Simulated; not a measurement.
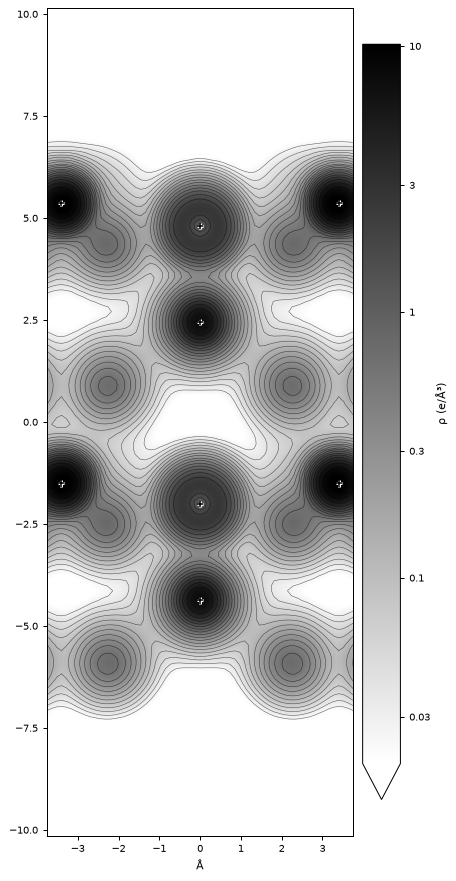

The valence pseudo-density on a plane through atoms (crosses mark nuclei in the plane).

Method: DFT PBE, scalar-relativistic, plane waves, PAW.

Candidates:
A. MgCO$_{3}$, a = 4.69 Å, b = 4.69 Å, c = 15.23 Å, α = 90.00°, β = 90.00°, γ = 120.00°. Space group R-3c; started from the database_167 prototype, which need not be the ambient phase.
B. SrTiO$_{3}$ (slab), a = 3.94 Å, b = 5.57 Å, c = 24.74 Å, α = 90.00°, β = 90.00°, γ = 90.00°. Computed without spin polarisation.
C. Al, a = 6.19 Å, b = 6.19 Å, c = 2.84 Å, α = 101.99°, β = 130.66°, γ = 90.00°. Space group P-1; computed pressure about 3 GPa in this cell; computed without spin polarisation.

### Which candidate gave the map?

Candidate B: SrTiO$_{3}$ on the (11̄0) plane of the calculation cell, a cut from vacuum to vacuum, which holds O, Sr and Ti. Sr–O (2.36 Å): ρ at the midpoint is about 0.36 e/Å³.

Wall time of the runs: PBE cell relaxation (2 runs, 5 to 10 atoms), 22 to 23 s each on 1 to 4 threads; PBE relaxation (20 atoms), 11 min on 4 threads. They ran on Intel Xeon at 2.7 GHz. Each time covers all that its run computed. The hosts were shared, so the times are rough. The program was a development build.
